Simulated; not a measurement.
The input:

```
crystal:
  lattice:
    - [2.6927109361, 0.0, 0.0]
    - [0.0, 2.6927109361, 0.0]
    - [0.0, 0.0, 3.1887521187]
  atoms:
    - { symbol: Zn, position: [0.5, 0.5, 0.5] }
    - { symbol: Ni, position: [0.0, 0.0, 0.0] }
basis:
  ecutwfc: 500
kpoints:
  mp_grid: { grid: [16, 16, 14] }
  band_path:
    path:
      - [[0.0, 0.0, 0.0], [0.0, 0.5, 0.0], [0.5, 0.5, 0.0], [0.0, 0.0, 0.0], [0.0, 0.0, 0.5], [0.0, 0.5, 0.5], [0.5, 0.5, 0.5], [0.0, 0.0, 0.5]]
      - [[0.0, 0.5, 0.0], [0.0, 0.5, 0.5]]
      - [[0.5, 0.5, 0.0], [0.5, 0.5, 0.5]]
    npoints: 14
hamiltonian:
  xc: r2scan
scf:
  occupations: { method: gaussian, width: 0.1 }
output:
  forces: true
  stress: true
  eigenvalues: true
  populations: true
  dos: { projected: true, de: 0.02, nscf_kmesh: { grid: [24, 24, 21] } }
  bader: true
```

What does the calculation give for the electronic structure? The path is Γ–X–M–Γ–Z–R–A–Z|X–R|M–A.

A metal: 2 bands cross the Fermi level along this path. Bands cross the Fermi level on X–M, M–Γ, Γ–Z, R–A, A–Z, X–R and M–A, and not on Γ–X and Z–R. At R the nearest levels lie 0.73 eV below and 3.41 eV above the Fermi level.

The run has no spin polarisation, so a magnetic state may lie lower.

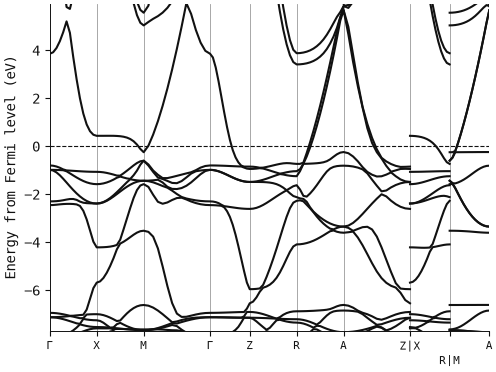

Band structure. Energies are counted from the Fermi level.

Time and hardware: a run of the r2SCAN single point behind this (2 atoms in its input) took 63 s of wall time on one thread of Arm Neoverse V2, with a peak memory of 0.63 GiB. Command: `dft run input.yaml --threads 1 --pin off --max-ram 2560MiB --backend cpu --events-out ev --progress --plain --runs-dir out`. The host was shared, and the program was a development build.
